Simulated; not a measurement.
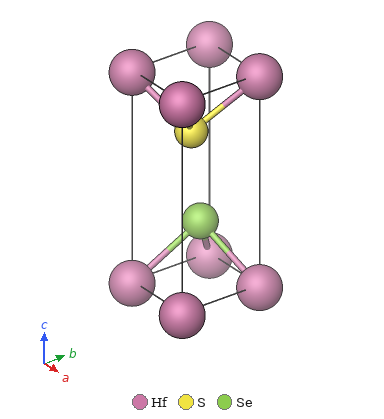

Shown here is a ball-and-stick view of the crystal, taken slightly off an axis. The conventional unit cell is drawn as a box.

Cell parameters: a = 3.70 Å, b = 3.70 Å, c = 6.31 Å, α = 90.00°, β = 90.00°, γ = 120.00°.

**Which compound is drawn?**

HfSeS. The cell holds 1 Hf, 1 Se, 1 S, counting shared atoms by their share.

**Which of the 230 space groups is it?**

P3m1 (No. 156), with Hf on 1a, S on 1c and Se on 1b.

**What is the coordination of S?**

Each S has three Hf in a trigonal pyramidal arrangement at about 2.5 Å.

**Describe the environment of the Se atoms.**

Each Se has three Hf in a trigonal pyramidal arrangement at about 2.7 Å.

**What is the topology of the bonding, in broad terms?**

The contacts within bonding distance build HfSeS layers parallel to (001).

Source of the structure: a structure listed in the Materials Project. It was relaxed at fixed volume with DFT PBE, scalar-relativistic, plane waves, PAW.

Time and hardware: the PBE fixed-volume relaxation behind this (3 atoms in its input) needed 21 s (wall time) on 4 threads of Arm Neoverse V2, with a peak memory of 0.47 GiB. The host was shared with other jobs. The program was a development build.
